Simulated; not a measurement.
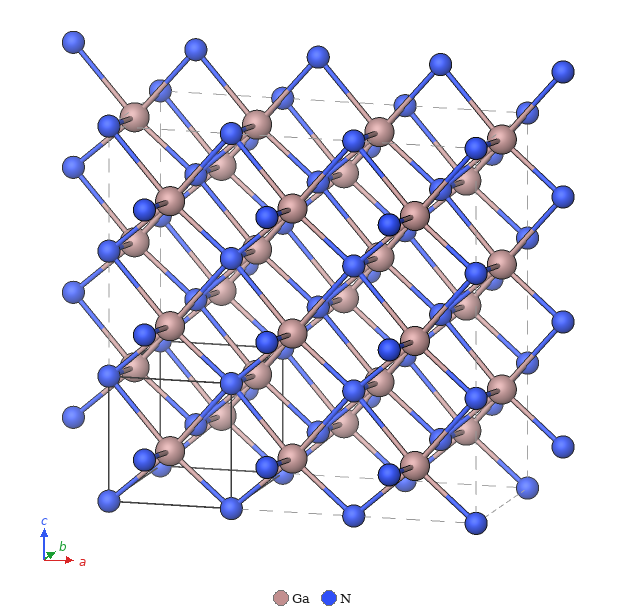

The structure above is drawn in ball-and-stick style and viewed slightly off an axis. The picture spans 3×1×3 cells, one conventional unit cell being drawn with solid lines. Some neighbours outside the box are added.

Describe the arrangement of the atoms.

The structure is one of GaN. The symmetry is that of Imm2 (No. 44), on a body-centred orthorhombic lattice. With Z = 2, the cell contains 2 Ga, 2 N. About every Ga there are six N in a distorted octahedral arrangement. Each N has six Ga in a distorted octahedral arrangement. The bonds build a three-dimensional framework.

The structure comes from a structure listed in the Materials Project. The cell was then strained or its atoms displaced on purpose. A calculation with the program used it as input.

Time and hardware: the PBEsol single point behind this (2 atoms in its input) took 5.2 s of wall time on one thread (processor not recorded). The program was a development build.
